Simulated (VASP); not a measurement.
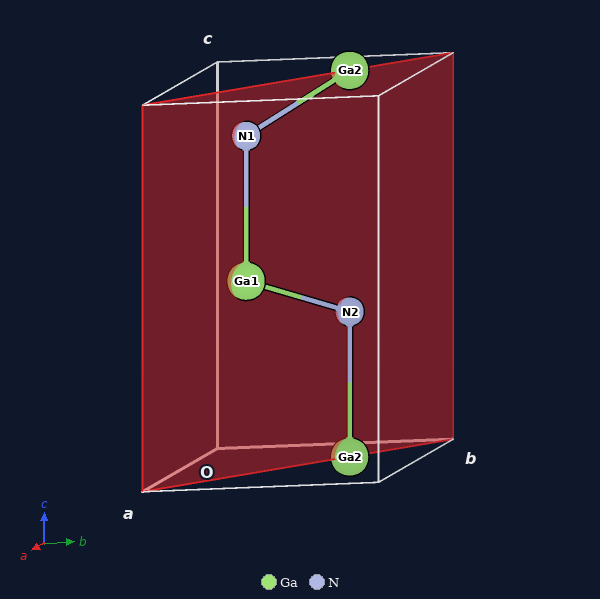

The shaded plane is a symmetry element of the crystal. Crystal: GaN, the end point of a relaxation with VASP Kohn-Sham DFT of a periodic cell, PBE with D3, VASP PAW PBE potentials, recommended in VASP. Geometry calculated from the standardised cell; symmetry tolerance 0.002 Å.

a = 3.199 Å, b = 3.199 Å, c = 5.220 Å, α = 90.00°, β = 90.00°, γ = 120.00°.

| atom | x | y | z |
| --- | --- | --- | --- |
| Ga1 | 0.6667 | 0.3333 | 0.4994 |
| Ga2 | 0.3333 | 0.6667 | 0.9994 |
| N1 | 0.6667 | 0.3333 | 0.8756 |
| N2 | 0.3333 | 0.6667 | 0.3756 |

Is it a mirror or a glide plane, and what is the operation?

It is a mirror plane, parallel to (1 1 0), through (1/2, 1/2, 1/2): x, y, z → −y+1, −x+1, z.

Onto which atom does it carry each atom (up to whole multiples of a, b and c)?

Ga1 → Ga1, Ga2 → Ga2, N1 → N1, N2 → N2.

What is the crystal's space group?

P6_3mc, No. 186.

The PBE+D3 cell relaxation behind this (4 atoms in its input) took 3.3 min (wall time) on one MPI rank of Intel Xeon Platinum 8488C (Sapphire Rapids). Launch command: `mpirun -np 1 vasp_std > vasp.out`. The host was shared with other jobs, which can slow a run.
